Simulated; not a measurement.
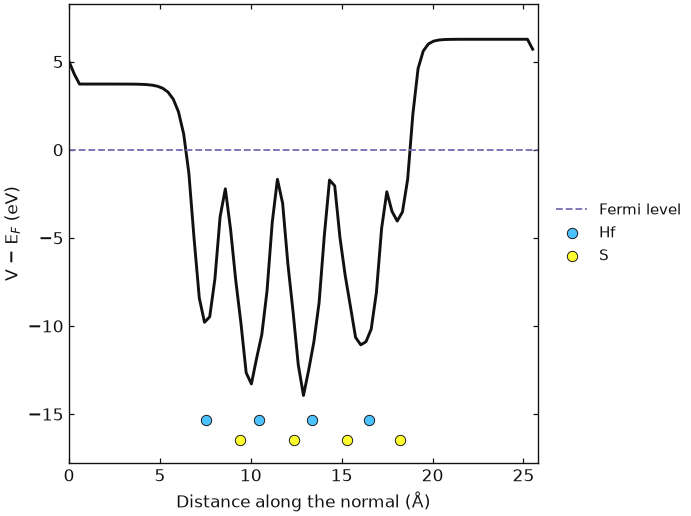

Write a caption with the findings.

Plane-averaged electrostatic potential energy of an electron across the slab; circles at the bottom mark the heights of the atoms (positions after relaxation). System: a (100) slab cut from HfS (P-6m2), ended by S above and Hf below, 8 atoms in the cell. DFT PBE, scalar-relativistic, plane waves, PAW, no spin polarisation, 10×10×1 k mesh, Gaussian smearing of 0.1 eV.

The work function is 6.26 eV at the right face and 3.72 eV at the left. The vacuum level is 2.54 eV higher at the right than at the left, so the slab carries a dipole along its normal; the ramp in the vacuum, at or near the edge of the plot, is the dipole correction that keeps each side flat. The outermost atoms are 10.7 Å apart, which leaves 15.1 Å of vacuum in a cell 25.8 Å high.

Spin-orbit coupling is left out, which matters for Hf.

The PBE relaxation behind this (8 atoms in its input) took 5.7 min on one thread of Intel Xeon 6975P-C (Granite Rapids), with a peak memory of 1 GiB. The host was shared, and the program was a development build.
